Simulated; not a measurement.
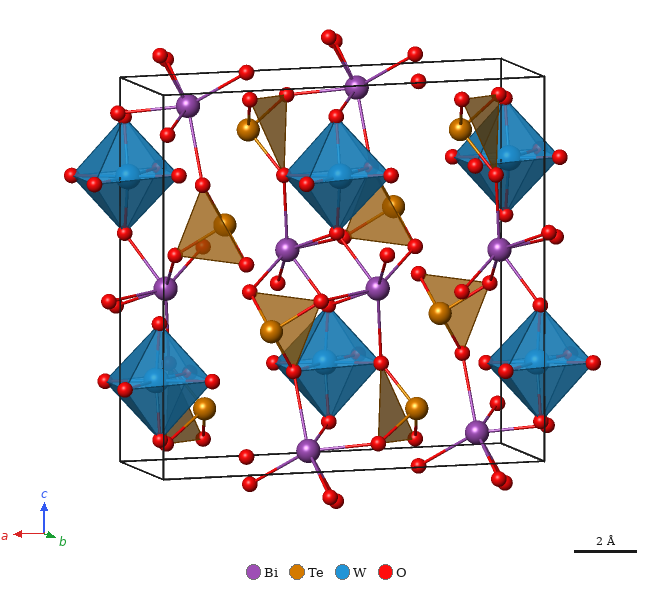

Drawn in the polyhedral manner and seen from a general direction. The wireframe shows the conventional unit cell. Some neighbours outside the box are added.

- Chemical formula Bi2Te2WO10.
- Space group C2/c (No. 15), lattice base-centred monoclinic.
- With Z = 4, the cell contains 8 Bi, 8 Te, 4 W, 40 O.
- Bi bonds to six O at about 2.3 to 2.6 Å. Te is linked to three O in a trigonal pyramidal arrangement at about 1.9 Å. W is linked to six O at about 1.8 to 2.2 Å.
- Neighbours within bonding distance: O 1 to 3 (mean 2.4).
- The contacts within bonding distance build Bi2Te2WO10 layers parallel to (100).

The cell started as a structure listed in the Materials Project. Earlier steps of the study may have refined or changed the cell and positions. It was the input of a calculation with the program.

At this level of theory the cell isn't at rest (forces up to 1.2 eV/Å), so its distances can differ from those at equilibrium, the more so the softer the solid.

The run behind this (30 atoms in its input) needed 2.3 min on one thread (processor not recorded). Command: `dft run input.yaml --threads 1 --pin off --max-ram 3072MiB --backend cpu --events-out ev --progress --plain --runs-dir out`. The program was a development build.
